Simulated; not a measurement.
ReF$_{7}$

Input

```
crystal:
  lattice:
    - [5.058293456, 0.0, 0.0]
    - [-2.0992378904, 4.6436201949, 0.0]
    - [-0.5043247756, -0.4154910431, 9.1254565489]
  atoms:
    - { symbol: Re, position: [0.13918916, 0.8696143, 0.75242043] }
    - { symbol: Re, position: [0.86081084, 0.1303857, 0.24757957] }
    - { symbol: F, position: [0.82564472, 0.58062757, 0.65308128] }
    - { symbol: F, position: [0.17435528, 0.41937243, 0.34691872] }
    - { symbol: F, position: [0.42899395, 0.15953103, 0.86403468] }
    - { symbol: F, position: [0.57100605, 0.84046897, 0.13596532] }
    - { symbol: F, position: [0.94365609, 0.72909055, 0.92176985] }
    - { symbol: F, position: [0.05634391, 0.27090945, 0.07823015] }
    - { symbol: F, position: [0.21661944, 0.15048393, 0.61148907] }
    - { symbol: F, position: [0.78338056, 0.84951607, 0.38851093] }
    - { symbol: F, position: [0.30297125, 0.63492502, 0.83809059] }
    - { symbol: F, position: [0.69702875, 0.36507498, 0.16190941] }
    - { symbol: F, position: [0.34650871, 0.78303436, 0.60977676] }
    - { symbol: F, position: [0.65349129, 0.21696564, 0.39022324] }
    - { symbol: F, position: [0.88691351, 0.05272107, 0.77714281] }
    - { symbol: F, position: [0.11308649, 0.94727893, 0.22285719] }
kpoints:
  mp_grid: { grid: [5, 5, 3] }
scf:
  occupations: { method: fermi_dirac, width: 0.02 }
hamiltonian:
  xc: r2scan
  pseudopotentials: { kind: paw }
output:
  forces: true
  stress: true
  populations: true
  efg: { quadrupole_moments_barn: { Re: 2.18 }, contact_densities: true }
  write_density: true
  write_potential: true
  elf: true
  volumetric_format: npy
```

Launched as:

```sh
dft run input.yaml --threads 1 --pin off --max-ram 2560MiB --backend cpu --events-out ev --progress --plain --runs-dir out
```

Below, planes, directions and counts refer to the conventional cell (a = 5.06 Å, b = 5.10 Å, c = 9.15 Å, α = 91.07°, β = 93.16°, γ = 114.33°).

Space group P-1; a structure from a database of computed crystals, not necessarily the ambient phase; not relaxed (largest force 0.7 eV/Å); computed pressure about −4 GPa in this cell; computed without spin polarisation.

These are results of an electronic-structure code, DFT, r2SCAN, plane-wave PAW, default files, scalar-relativistic, not measurements.

Core electrons are frozen (PAW), and the valence fields are smoothed inside the atomic spheres.

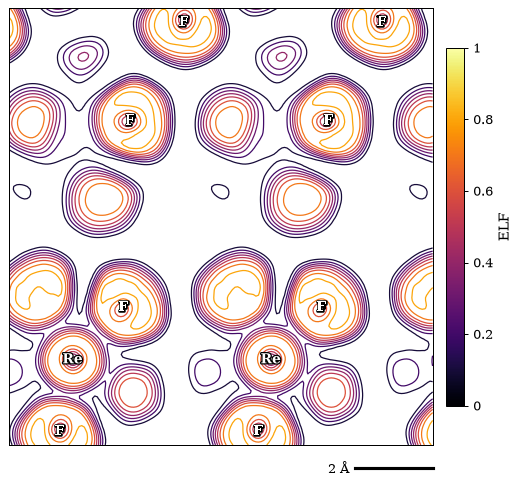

Figure 1. ELF on the (101) plane of the conventional cell.

What does the map show?

The plane passes through Re and F nuclei. Atoms just off the plane (F, 0.4 Å away) can leave unmarked features too. Re–F (1.88 Å): the ELF peaks at about 0.75 in the valence shell of F, 0.6 Å from its nucleus, and drops to about 0.25 between the two atoms; no shared electron pair shows on this line. The features right at Re lie inside the PAW spheres, where the map follows smoothed inner orbitals and isn't to be read closely.

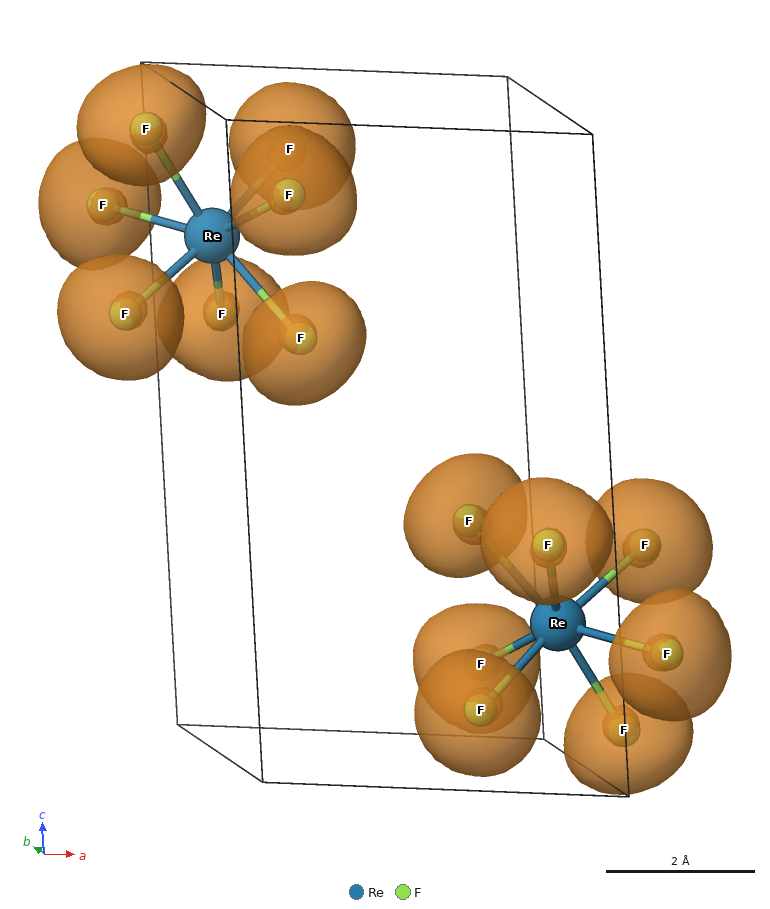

Figure 2. Isosurface of the ELF at 0.65 (orange), seen at an oblique angle. Core shells and regions of very low density are left out. Sticks mark near contacts.

What do the ELF domains correspond to?

The ELF exceeds this value in 14 regions wrapped around F (the valence shell of each), counted in one cell of 16 atoms. Regions shared between cells count once.


Re–F (1.84 Å): the ELF peaks at about 0.75 in the valence shell of F, 0.6 Å from its nucleus, and drops to about 0.25 between the two atoms; no shared electron pair shows on this line.

Does the calculation give a band gap?

It is gapped, with a Kohn–Sham gap of 2.4 eV on the k-point mesh (the band edges may lie off the mesh, which would make the gap smaller).

Timing: the run behind this (16 atoms in its input) took 1.7 min of wall time on one thread of Arm Neoverse V2. The host was shared with other jobs. The program was a development build.
